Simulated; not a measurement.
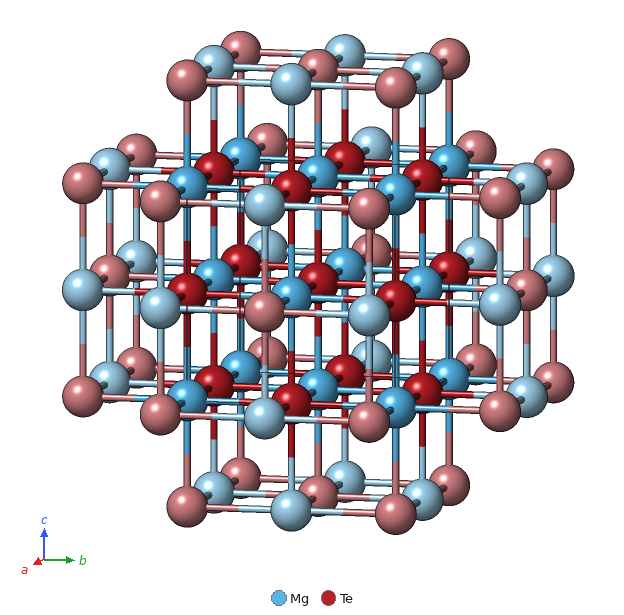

Structure drawing (ball-and-stick), viewed slightly off an axis. The parallelepiped is the conventional unit cell. Bonded neighbours in the next cells are drawn too, in fainter colours.

MgTe, rock salt (NaCl type), space group Fm-3m (No. 225), a = 5.951 Å, b = 5.951 Å, c = 5.951 Å, α = 90.00°, β = 90.00°, γ = 90.00°. Starting structure: a structure listed in the Materials Project. Earlier steps of the study may have refined or changed the cell and positions. An electronic-structure calculation with the program was run on it.

This one geometry was computed with an electronic-structure code (DFT, plane waves, PAW) at six levels of theory: dielectric-dependent PBE0 (fraction 1/eps_inf of PBE), LC-wPBE, r2SCANh, PBE0, HSE06 and PBE. It was relaxed beforehand with r2SCAN.

**Which level gives the highest pressure at this volume, and what does that say about its equilibrium volume?**

Highest: dielectric-dependent PBE0 (fraction 1/eps_inf of PBE) (0.1 GPa) and PBE (0.6 GPa), which points to the largest equilibrium volume. Lowest, with the smallest volume: LC-wPBE (-1.9 GPa). Levels within 0.5 GPa of each other can't be told apart.

**How does the band gap change with the level of theory?**

PBE: a gap of 0.45 eV, indirect; dielectric-dependent PBE0 (fraction 1/eps_inf of PBE): a gap of 1.00 eV, indirect; HSE06: a gap of 1.07 eV, indirect; r2SCANh: a gap of 1.43 eV, indirect; PBE0: a gap of 1.71 eV, indirect; LC-wPBE: a gap of 5.29 eV, indirect.

**Collect the results in a table.**

| level | cutoff (eV) | k-mesh of the run's cell | gap (eV) | pressure (GPa) |
| --- | --- | --- | --- | --- |
| dielectric-dependent PBE0 (fraction 1/eps_inf of PBE) | 420 | 6×6×6 | 1.00 | 0.1 |
| LC-wPBE | 420 | 6×6×6 | 5.29 | -1.9 |
| r2SCANh | 500 | 6×6×6 | 1.43 | -0.3 |
| PBE0 | 420 | 6×6×6 | 1.71 | -0.5 |
| HSE06 | 420 | 6×6×6 | 1.07 | -0.5 |
| PBE | 420 | 8×8×8 | 0.45 | 0.6 |

Gaps are taken on the k-mesh or band path of each run.

Timing: 6 timed runs behind this (inputs of 2 atoms) took 2.5 s to 2.1 min of wall time each (median 1.8 min), on 2 threads of Arm Neoverse N1. Of these: PBE band structure, 2.5 s; LC-wPBE single point, 51 s; PBE0 single point, 1.8 min; HSE06 single point, 1.9 min; r2SCANh single point, 2.1 min. Launch command: `dft run input.yaml --threads 2 --pin off --max-ram 2211MiB --backend cpu --events-out ev --progress --plain --runs-dir out`. Each time covers all that its run computed. The hosts were shared, so the times are rough. The program was a development build.
